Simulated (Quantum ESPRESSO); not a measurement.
# C: phonon calculation (part 1 of 2)

System: C (Fd-3m, 2 atoms in the cell).
Method: Kohn-Sham DFT of a periodic cell, RPBE, PseudoDojo 0.4.1 SR PBE standard, no spin polarisation (Quantum ESPRESSO 7.5).

The structure derives from an entry of the Crystallography Open Database. The run did not end well.

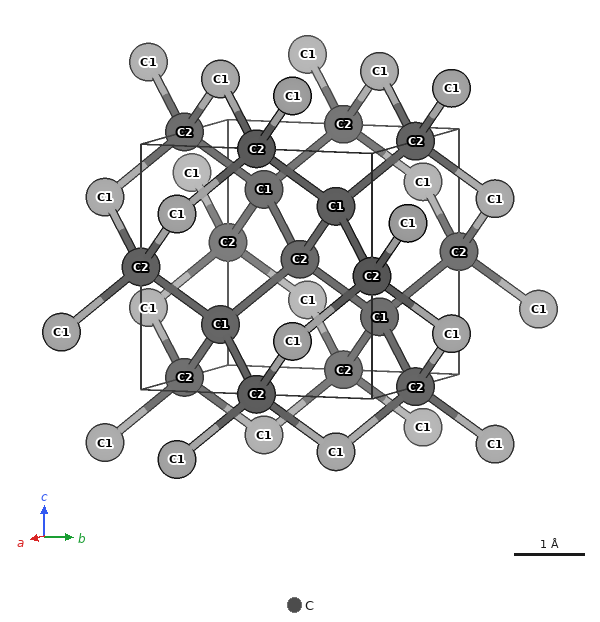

Figure 1. The structure as given in the input (ball-and-stick view of the cell 4 times as large as that of the calculation, set on its symmetry axes, seen slightly off an axis; neighbours outside the cell are drawn fainter; atoms are numbered from 1 in the order of the input).

### Input file
```
&CONTROL
  calculation = 'scf'
  prefix = 'pwscf'
  outdir = './tmp'
  pseudo_dir = './pseudo'
  tprnfor = .true.
  tstress = .true.
  disk_io = 'low'
/
&SYSTEM
  ibrav = 0
  nat = 2
  ntyp = 1
  ecutwfc = 82
  nbnd = 9
  input_dft = 'rpbe'
  occupations = 'smearing'
  smearing = 'gaussian'
  degauss = 0.00999582
/
&ELECTRONS
  conv_thr = 4d-10
  electron_maxstep = 120
  mixing_beta = 0.5
/
ATOMIC_SPECIES
C     12.0110 C.upf
CELL_PARAMETERS angstrom
   0.0000000000    1.7833700000    1.7833700000
   1.7833700000    0.0000000000    1.7833700000
   1.7833700000    1.7833700000    0.0000000000
ATOMIC_POSITIONS crystal
C      0.7500000000    0.7500000000    0.7500000000
C      0.5000000000    0.5000000000    0.5000000000
K_POINTS automatic
13 13 13 0 0 0
```

### File relax.in
```
&CONTROL
  calculation = 'vc-relax'
  prefix = 'pwscf'
  outdir = './tmp'
  pseudo_dir = './pseudo'
  tprnfor = .true.
  tstress = .true.
  disk_io = 'low'
  nstep = 40
  forc_conv_thr = 0.0001
  etot_conv_thr = 1d-06
/
&SYSTEM
  ibrav = 0
  nat = 2
  ntyp = 1
  ecutwfc = 82
  nbnd = 9
  input_dft = 'rpbe'
  occupations = 'smearing'
  smearing = 'gaussian'
  degauss = 0.00999582
/
&ELECTRONS
  conv_thr = 4d-10
  electron_maxstep = 120
  mixing_beta = 0.5
/
&IONS
  ion_dynamics = 'bfgs'
/
&CELL
  cell_dynamics = 'bfgs'
  press = 0
  press_conv_thr = 0.2
/
ATOMIC_SPECIES
C     12.0110 C.upf
CELL_PARAMETERS angstrom
   0.0000000000    1.7833700000    1.7833700000
   1.7833700000    0.0000000000    1.7833700000
   1.7833700000    1.7833700000    0.0000000000
ATOMIC_POSITIONS crystal
C      0.7500000000    0.7500000000    0.7500000000
C      0.5000000000    0.5000000000    0.5000000000
K_POINTS automatic
13 13 13 0 0 0
```

Command:
```bash
OMP_NUM_THREADS=1 pw.x -in pw.in > pw.out
OMP_NUM_THREADS=1 pw.x -in relax.in > relax.out
```

### Output
```
This program is part of the open-source Quantum ESPRESSO suite
     for quantum simulation of materials; please cite
         "P. Giannozzi et al., J. Phys.:Condens. Matter 21 395502 (2009);
         "P. Giannozzi et al., J. Phys.:Condens. Matter 29 465901 (2017);
         "P. Giannozzi et al., J. Chem. Phys. 152 154105 (2020);
          URL
     in publications or presentations arising from this work. More details at

     IMPORTANT: XC functional enforced from input :
     Exchange-correlation= RPBE
                           (   1   4  44   4   0   0   0)
     Any further DFT definition will be discarded
     Please, verify this is what you really want

     Message from routine setup:
     using ibrav=0 with symmetry is DISCOURAGED, use correct ibrav instead

     G-vector sticks info
     --------------------
     sticks:   dense  smooth     PW     G-vecs:    dense   smooth      PW
     Sum         511     511    163                 7727     7727    1411

     Using Slab Decomposition

     bravais-lattice index     =            0
     lattice parameter (alat)  =       4.7660  a.u.
     unit-cell volume          =      76.5510 (a.u.)^3
     number of atoms/cell      =            2
     number of atomic types    =            1
     number of electrons       =         8.00
     number of Kohn-Sham states=            9
     kinetic-energy cutoff     =      82.0000  Ry
     charge density cutoff     =     328.0000  Ry
     scf convergence threshold =      4.0E-10
     mixing beta               =       0.5000
     number of iterations used =            8  plain     mixing
     Exchange-correlation= RPBE
                           (   1   4  44   4   0   0   0)

     celldm(1)=   4.766014  celldm(2)=   0.000000  celldm(3)=   0.000000
     celldm(4)=   0.000000  celldm(5)=   0.000000  celldm(6)=   0.000000

     crystal axes: (cart. coord. in units of alat)
               a(1) = (   0.000000   0.707107   0.707107 )
               a(2) = (   0.707107   0.000000   0.707107 )
               a(3) = (   0.707107   0.707107   0.000000 )

     reciprocal axes: (cart. coord. in units 2 pi/alat)
               b(1) = ( -0.707107  0.707107  0.707107 )
               b(2) = (  0.707107 -0.707107  0.707107 )
               b(3) = (  0.707107  0.707107 -0.707107 )

     PseudoPot. # 1 for C  read from file:
     C.upf
     Pseudo is Norm-conserving + core correction, Zval =  4.0
     Generated using ONCVPSP code by D. R. Hamann
     Using radial grid of 1248 points,  4 beta functions with:
                l(1) =   0
                l(2) =   0
                l(3) =   1
                l(4) =   1

     atomic species   valence    mass     pseudopotential
     C                 4.00    12.01100     C ( 1.00)

     48 Sym. Ops., with inversion, found (24 have fractional translation)

   Cartesian axes

     site n.     atom                  positions (alat units)
         1        C      tau(   1) = (   1.0606602   1.0606602   1.0606602  )
         2        C      tau(   2) = (   0.7071068   0.7071068   0.7071068  )

     number of k points=    84  Gaussian smearing, width (Ry)=  0.0100
                       cart. coord. in units 2pi/alat
        k(    1) = (   0.0000000   0.0000000   0.0000000), wk =   0.0009103
        k(    2) = (   0.0543928   0.0543928  -0.0543928), wk =   0.0072827
        k(    3) = (   0.1087857   0.1087857  -0.1087857), wk =   0.0072827
        k(    4) = (   0.1631785   0.1631785  -0.1631785), wk =   0.0072827
        k(    5) = (   0.2175713   0.2175713  -0.2175713), wk =   0.0072827
        k(    6) = (   0.2719641   0.2719641  -0.2719641), wk =   0.0072827
        k(    7) = (   0.3263570   0.3263570  -0.3263570), wk =   0.0072827
        k(    8) = (   0.1087857  -0.0000000   0.0000000), wk =   0.0054620
        k(    9) = (   0.1631785   0.0543928  -0.0543928), wk =   0.0218480
        k(   10) = (   0.2175713   0.1087857  -0.1087857), wk =   0.0218480
        k(   11) = (   0.2719641   0.1631785  -0.1631785), wk =   0.0218480
        k(   12) = (   0.3263570   0.2175713  -0.2175713), wk =   0.0218480
        k(   13) = (   0.3807498   0.2719641  -0.2719641), wk =   0.0218480
        k(   14) = (  -0.2719641  -0.3807498   0.3807498), wk =   0.0218480
        k(   15) = (  -0.2175713  -0.3263570   0.3263570), wk =   0.0218480
        k(   16) = (  -0.1631785  -0.2719641   0.2719641), wk =   0.0218480
        k(   17) = (  -0.1087857  -0.2175713   0.2175713), wk =   0.0218480
        k(   18) = (  -0.0543928  -0.1631785   0.1631785), wk =   0.0218480
        k(   19) = (   0.0000000  -0.1087857   0.1087857), wk =   0.0109240
        k(   20) = (   0.2175713  -0.0000000   0.0000000), wk =   0.0054620
        k(   21) = (   0.2719641   0.0543928  -0.0543928), wk =   0.0218480
        k(   22) = (   0.3263570   0.1087857  -0.1087857), wk =   0.0218480
        k(   23) = (   0.3807498   0.1631785  -0.1631785), wk =   0.0218480
        k(   24) = (   0.4351426   0.2175713  -0.2175713), wk =   0.0218480
        k(   25) = (  -0.2175713  -0.4351426   0.4351426), wk =   0.0218480
        k(   26) = (  -0.1631785  -0.3807498   0.3807498), wk =   0.0218480
        k(   27) = (  -0.1087857  -0.3263570   0.3263570), wk =   0.0218480
        k(   28) = (  -0.0543928  -0.2719641   0.2719641), wk =   0.0218480
        k(   29) = (   0.0000000  -0.2175713   0.2175713), wk =   0.0109240
        k(   30) = (   0.3263570  -0.0000000   0.0000000), wk =   0.0054620
        k(   31) = (   0.3807498   0.0543928  -0.0543928), wk =   0.0218480
        k(   32) = (   0.4351426   0.1087857  -0.1087857), wk =   0.0218480
        k(   33) = (   0.4895355   0.1631785  -0.1631785), wk =   0.0218480
        k(   34) = (  -0.1631785  -0.4895355   0.4895355), wk =   0.0218480
        k(   35) = (  -0.1087857  -0.4351426   0.4351426), wk =   0.0218480
        k(   36) = (  -0.0543928  -0.3807498   0.3807498), wk =   0.0218480
        k(   37) = (   0.0000000  -0.3263570   0.3263570), wk =   0.0109240
        k(   38) = (   0.4351426  -0.0000000   0.0000000), wk =   0.0054620
        k(   39) = (   0.4895355   0.0543928  -0.0543928), wk =   0.0218480
        k(   40) = (   0.5439283   0.1087857  -0.1087857), wk =   0.0218480
        k(   41) = (  -0.1087857  -0.5439283   0.5439283), wk =   0.0218480
        k(   42) = (  -0.0543928  -0.4895355   0.4895355), wk =   0.0218480
        k(   43) = (   0.0000000  -0.4351426   0.4351426), wk =   0.0109240
        k(   44) = (   0.5439283  -0.0000000   0.0000000), wk =   0.0054620
        k(   45) = (   0.5983211   0.0543928  -0.0543928), wk =   0.0218480
        k(   46) = (  -0.0543928  -0.5983211   0.5983211), wk =   0.0218480
        k(   47) = (   0.0000000  -0.5439283   0.5439283), wk =   0.0109240
        k(   48) = (   0.6527140  -0.0000000   0.0000000), wk =   0.0054620
        k(   49) = (   0.0000000  -0.6527140   0.6527140), wk =   0.0109240
        k(   50) = (   0.2175713   0.1087857   0.0000000), wk =   0.0218480
        k(   51) = (   0.2719641   0.1631785  -0.0543928), wk =   0.0436959
        k(   52) = (   0.3263570   0.2175713  -0.1087857), wk =   0.0436959
        k(   53) = (   0.3807498   0.2719641  -0.1631785), wk =   0.0436959
        k(   54) = (  -0.2719641  -0.3807498   0.4895355), wk =   0.0436959
        k(   55) = (   0.3263570   0.1087857   0.0000000), wk =   0.0218480
        k(   56) = (   0.3807498   0.1631785  -0.0543928), wk =   0.0436959
        k(   57) = (   0.4351426   0.2175713  -0.1087857), wk =   0.0436959
        k(   58) = (  -0.2175713  -0.4351426   0.5439283), wk =   0.0436959
        k(   59) = (  -0.1631785  -0.3807498   0.4895355), wk =   0.0436959
        k(   60) = (  -0.1087857  -0.3263570   0.4351426), wk =   0.0436959
        k(   61) = (  -0.0543928  -0.2719641   0.3807498), wk =   0.0436959
        k(   62) = (   0.0000000  -0.2175713   0.3263570), wk =   0.0218480
        k(   63) = (   0.4351426   0.1087857   0.0000000), wk =   0.0218480
        k(   64) = (   0.4895355   0.1631785  -0.0543928), wk =   0.0436959
        k(   65) = (  -0.1631785  -0.4895355   0.5983211), wk =   0.0436959
        k(   66) = (  -0.1087857  -0.4351426   0.5439283), wk =   0.0436959
        k(   67) = (  -0.0543928  -0.3807498   0.4895355), wk =   0.0436959
        k(   68) = (   0.0000000  -0.3263570   0.4351426), wk =   0.0218480
        k(   69) = (   0.5439283   0.1087857   0.0000000), wk =   0.0218480
        k(   70) = (  -0.1087857  -0.5439283   0.6527140), wk =   0.0436959
        k(   71) = (  -0.0543928  -0.4895355   0.5983211), wk =   0.0436959
        k(   72) = (   0.0000000  -0.4351426   0.5439283), wk =   0.0218480
        k(   73) = (  -0.0543928  -0.5983211   0.7071068), wk =   0.0218480
        k(   74) = (   0.0000000  -0.5439283   0.6527140), wk =   0.0218480
        k(   75) = (   0.4351426   0.2175713   0.0000000), wk =   0.0218480
        k(   76) = (  -0.2175713  -0.4351426   0.6527140), wk =   0.0436959
        k(   77) = (  -0.1631785  -0.3807498   0.5983211), wk =   0.0436959
        k(   78) = (  -0.1631785  -0.4895355   0.7071068), wk =   0.0218480
        k(   79) = (  -0.1087857  -0.4351426   0.6527140), wk =   0.0436959
        k(   80) = (  -0.0543928  -0.3807498   0.5983211), wk =   0.0436959
        k(   81) = (   0.0000000  -0.3263570   0.5439283), wk =   0.0218480
        k(   82) = (  -0.0543928  -0.4895355   0.7071068), wk =   0.0218480
        k(   83) = (   0.0000000  -0.4351426   0.6527140), wk =   0.0218480
        k(   84) = (  -0.0543928  -0.3807498   0.7071068), wk =   0.0218480

     Dense  grid:     7727 G-vectors     FFT dimensions: (  32,  32,  32)

     Initial potential from superposition of free atoms

     starting charge       7.9999, renormalised to       8.0000
     Starting wfcs are    8 randomized atomic wfcs +    1 random wfcs

     Self-consistent Calculation

     iteration #  1     ecut=    82.00 Ry     beta= 0.50
     Davidson diagonalization with overlap
     ethr =  1.00E-02,  avg # of iterations =  4.6

     total energy              =     -24.08574325 Ry
     estimated scf accuracy    <       0.11666299 Ry

     iteration #  2     ecut=    82.00 Ry     beta= 0.50
     Davidson diagonalization with overlap
     ethr =  1.46E-03,  avg # of iterations =  1.1

     total energy              =     -24.08407401 Ry
     estimated scf accuracy    <       0.01749571 Ry

     iteration #  3     ecut=    82.00 Ry     beta= 0.50
     Davidson diagonalization with overlap
     ethr =  2.19E-04,  avg # of iterations =  2.0

     total energy              =     -24.08555877 Ry
     estimated scf accuracy    <       0.00018365 Ry

     iteration #  4     ecut=    82.00 Ry     beta= 0.50
     Davidson diagonalization with overlap
     ethr =  2.30E-06,  avg # of iterations =  6.1

     total energy              =     -24.08559479 Ry
     estimated scf accuracy    <       0.00000283 Ry

     iteration #  5     ecut=    82.00 Ry     beta= 0.50
     Davidson diagonalization with overlap
     ethr =  3.53E-08,  avg # of iterations =  2.0

     total energy              =     -24.08559535 Ry
     estimated scf accuracy    <       0.00000022 Ry

     iteration #  6     ecut=    82.00 Ry     beta= 0.50
     Davidson diagonalization with overlap
     ethr =  2.76E-09,  avg # of iterations =  1.1

     total energy              =     -24.08559537 Ry
     estimated scf accuracy    <       0.00000038 Ry

     iteration #  7     ecut=    82.00 Ry     beta= 0.50
     Davidson diagonalization with overlap
     ethr =  2.76E-09,  avg # of iterations =  1.9

     total energy              =     -24.08559540 Ry
     estimated scf accuracy    <          2.7E-09 Ry

     iteration #  8     ecut=    82.00 Ry     beta= 0.50
     Davidson diagonalization with overlap
     ethr =  3.35E-11,  avg # of iterations =  2.0

     End of self-consistent calculation

          k = 0.0000 0.0000 0.0000 (   941 PWs)   bands (ev):

    -8.0815  13.3696  13.3696  13.3696  19.0068  19.0068  19.0068  26.7280
    32.8728

          k = 0.0544 0.0544-0.0544 (   944 PWs)   bands (ev):

    -7.9181  12.3080  13.0911  13.0911  19.3711  19.3711  19.6371  26.8692
    33.1433

          k = 0.1088 0.1088-0.1088 (   941 PWs)   bands (ev):

    -7.4293  10.0443  12.4615  12.4615  20.1985  20.1985  20.6714  27.2815
    33.7449

          k = 0.1632 0.1632-0.1632 (   947 PWs)   bands (ev):

    -6.6211   7.4476  11.7781  11.7781  21.0395  21.0395  21.4443  27.8888
    34.2006

          k = 0.2176 0.2176-0.2176 (   956 PWs)   bands (ev):

    -5.5072   4.8504  11.1997  11.1997  21.6008  21.6008  21.9135  28.5163
    34.4056

          k = 0.2720 0.2720-0.2720 (   947 PWs)   bands (ev):

    -4.1261   2.4274  10.7933  10.7933  21.8446  21.8446  22.1721  28.9638
    34.7522

          k = 0.3264 0.3264-0.3264 (   969 PWs)   bands (ev):

    -2.6780   0.4445  10.5856  10.5856  21.9065  21.9065  22.2877  29.1589
    35.2868

          k = 0.1088-0.0000 0.0000 (   945 PWs)   bands (ev):

    -7.8636  12.5762  12.5762  12.8428  18.8449  19.9872  19.9872  26.8469
    33.2441

          k = 0.1632 0.0544-0.0544 (   943 PWs)   bands (ev):
```

The RPBE phonon run behind this lasted 29 s of wall time on one thread of Arm Neoverse V1. The host was shared, so the time is rough.
